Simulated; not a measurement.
## Electronic structure of SnO in real space

```xyz
4
Lattice="3.4010 0.0000 0.0000 0.0000 5.7518 0.0000 0.0000 0.0000 4.1086" Properties=species:S:1:pos:R:3 pbc="T T T"
Sn    0.0000    1.3339    2.1083
Sn    1.7005    4.4179    0.0540
O     0.0000    5.1263    3.0275
O     1.7005    0.6255    0.9732
```

Space group Pmn2₁; a cell that goes back to a database of computed crystals (as listed there, or changed since), not necessarily the ambient phase; not relaxed (largest force 0.8 eV/Å); computed pressure about −4 GPa in this cell.

Method: DFT r2SCAN, scalar-relativistic, plane waves, PAW.

Core electrons are frozen (PAW), and the valence fields are smoothed inside the atomic spheres.

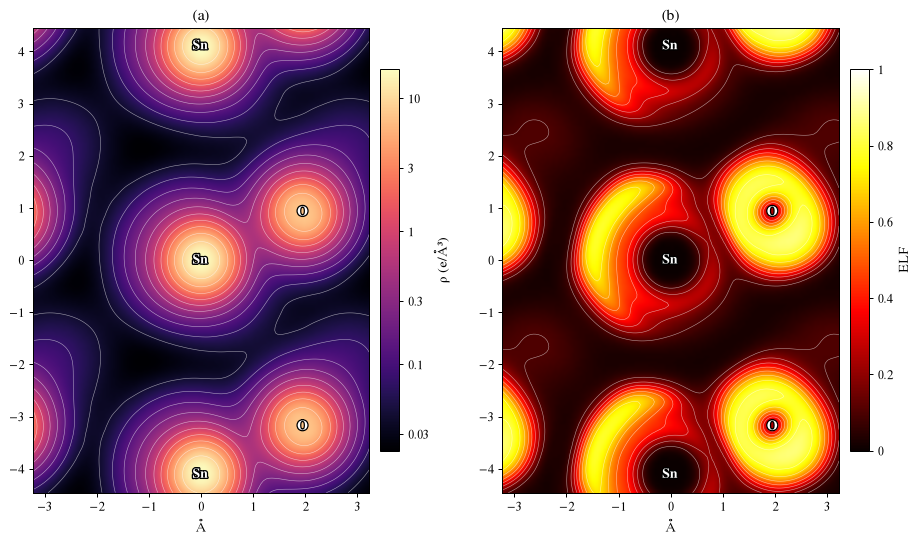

Figure 1. (a) valence electron density; (b) electron localisation function on the (100) plane of the conventional cell.

What does the map show?

The section cuts through Sn and O sites. Sn–O (2.16 Å): the density is about 0.53 e/Å³ at the midpoint; the ELF peaks at about 0.85 in the valence shell of O, 0.6 Å from its nucleus, and is about 0.20 at the midpoint: no shared electron pair shows on this line. Between the atoms the lowest density in this plane is 0.02 e/Å³. The ELF also peaks beside O and Sn, away from the bonds: lone-pair regions.

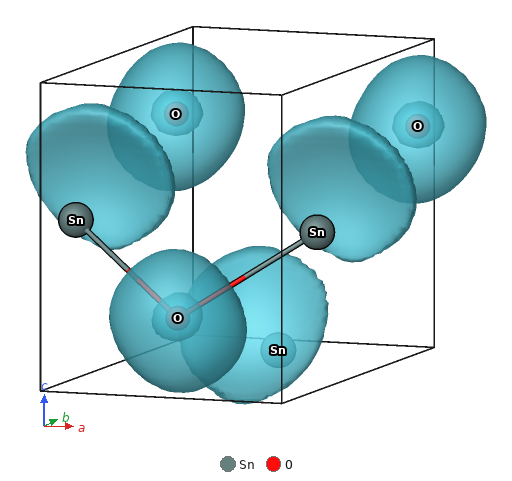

Figure 2. Isosurface of the electron localisation function at 0.65 (cyan), seen slightly off an axis. Core shells and regions of very low density are left out. Sticks mark near contacts.

Identify the bonds, lone pairs and shells in this picture.

The ELF exceeds this value in two lobes on Sn, pointing away from the bonds (lone pairs) and two regions wrapped around O (the valence shell of each), counted in one cell of 4 atoms. Any copies at cell faces, edges or corners count once.

Does the calculation give a band gap?

It is gapped, with a Kohn–Sham gap of 1.7 eV on the k-point mesh, an upper bound to the gap of this method.

The r2SCAN single point behind this (4 atoms in its input) took 99 s on one thread of Intel Xeon at 2.5 GHz (Skylake/Cascade Lake), with a peak memory of 0.59 GiB. The command was `dft run input.yaml --threads 1 --pin off --max-ram 2560MiB --backend cpu --events-out ev --progress --plain --runs-dir out`. The host was shared, and the program was a development build.
